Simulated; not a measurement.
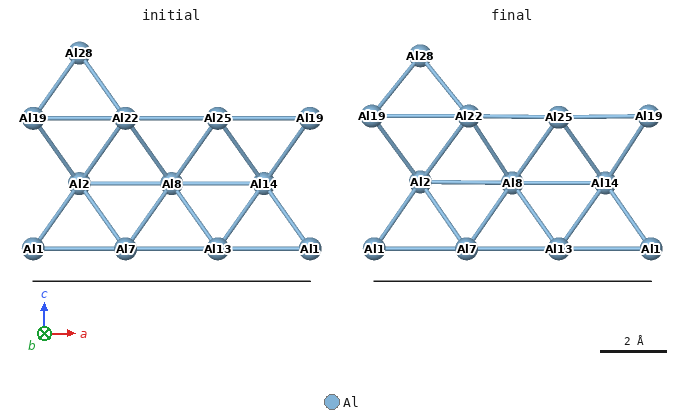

The structure of a slab of composition Al (cut from the Fm-3m phase) before (left) and after (right) a constrained relaxation, at one scale.

Style: ball-and-stick. Shown: the cell of the calculation, outlined in the plane, without the vacuum, along the b axis.

Case: island of 3 atoms. 9 atoms are held fixed.

These are results of DFT PBEsol, scalar-relativistic, plane waves, PAW, not measurements.

Input
```yaml
crystal:
  lattice:
    - [8.5183477218, 0.0, 0.0]
    - [0.0, 8.5183477218, 0.0]
    - [0.0, 0.0, 18.0233814386]
  atoms:
    - { symbol: Al, position: [0.0, 0.0, 0.0832252264] }
    - { symbol: Al, position: [0.1666666667, 0.1666666667, 0.1946246227] }
    - { symbol: Al, position: [1.0, 0.3333333333, 0.0832252264] }
    - { symbol: Al, position: [0.1666666667, 0.5, 0.1946246227] }
    - { symbol: Al, position: [1.0, 0.6666666667, 0.0832252264] }
    - { symbol: Al, position: [0.1666666667, 0.8333333333, 0.1946246227] }
    - { symbol: Al, position: [0.3333333333, 1.0, 0.0832252264] }
    - { symbol: Al, position: [0.5, 0.1666666667, 0.1946246227] }
    - { symbol: Al, position: [0.3333333333, 0.3333333333, 0.0832252264] }
    - { symbol: Al, position: [0.5, 0.5, 0.1946246227] }
    - { symbol: Al, position: [0.3333333333, 0.6666666667, 0.0832252264] }
    - { symbol: Al, position: [0.5, 0.8333333333, 0.1946246227] }
    - { symbol: Al, position: [0.6666666667, 1.0, 0.0832252264] }
    - { symbol: Al, position: [0.8333333333, 0.1666666667, 0.1946246227] }
    - { symbol: Al, position: [0.6666666667, 0.3333333333, 0.0832252264] }
    - { symbol: Al, position: [0.8333333333, 0.5, 0.1946246227] }
    - { symbol: Al, position: [0.6666666667, 0.6666666667, 0.0832252264] }
    - { symbol: Al, position: [0.8333333333, 0.8333333333, 0.1946246227] }
    - { symbol: Al, position: [0.0, 0.0, 0.3060240191] }
    - { symbol: Al, position: [1.0, 0.3333333333, 0.3060240191] }
    - { symbol: Al, position: [1.0, 0.6666666667, 0.3060240191] }
    - { symbol: Al, position: [0.3333333333, 1.0, 0.3060240191] }
    - { symbol: Al, position: [0.3333333333, 0.3333333333, 0.3060240191] }
    - { symbol: Al, position: [0.3333333333, 0.6666666667, 0.3060240191] }
    - { symbol: Al, position: [0.6666666667, 1.0, 0.3060240191] }
    - { symbol: Al, position: [0.6666666667, 0.3333333333, 0.3060240191] }
    - { symbol: Al, position: [0.6666666667, 0.6666666667, 0.3060240191] }
    - { symbol: Al, position: [0.1666666667, 0.1666666667, 0.4174234155] }
    - { symbol: Al, position: [0.1666666667, 0.8333333333, 0.4174234155] }
    - { symbol: Al, position: [0.1666666667, 0.5, 0.4174234155] }
basis:
  ecutwfc: 420
kpoints:
  mp_grid: { grid: [4, 4, 1] }
hamiltonian:
  xc: pbesol
scf:
  occupations: { method: gaussian, width: 0.1 }
output:
  forces: true
  eigenvalues: true
  populations: true
  write_density: true
  write_potential: true
  elf: true
  volumetric_format: npy
relax:
  adjacent_minimum: "off"
  f_tol: 0.02
  max_steps: 45
  constraints: [{ sites: [0, 2, 4, 6, 8, 10, 12, 14, 16] }]
efield:
  axis: 3
  dipole_correction: true
  ramp_width: 0.04
```

Launched with:
```bash
dft run input.yaml --threads 4 --pin off --max-ram 12288MiB --backend cpu --events-out ev --progress --plain --runs-dir out
```

Q: What changed between the two?

A: The energy falls by 0.116 eV per cell of the calculation in 2 geometry steps. The largest force component left free by the constraints goes from 0.29 to 0.014 eV/Å. The largest moves, 0.100 Å, are those of Al19, Al20, Al21, Al22, Al23 and Al24. Al22 goes at 47° to the normal (+c side). The lattice vectors keep their values. Near-neighbour distances that change, for instance: Al19–Al22 2.839 → 2.984 Å, Al19–Al25 2.839 → 2.767 Å, Al2–Al19 2.839 → 2.888 Å, Al1–Al2 2.839 → 2.876 Å. Bond angles that change, for instance: Al19–Al29–Al24 90.0° → 96.0°, Al19–Al29–Al22 60.0° → 65.1°.

The PBEsol relaxation behind this (30 atoms in its input) needed 61 s on 4 threads of Intel Xeon Platinum 8488C (Sapphire Rapids), with a peak memory of 2.4 GiB. The host was shared with other jobs. The program was a development build.
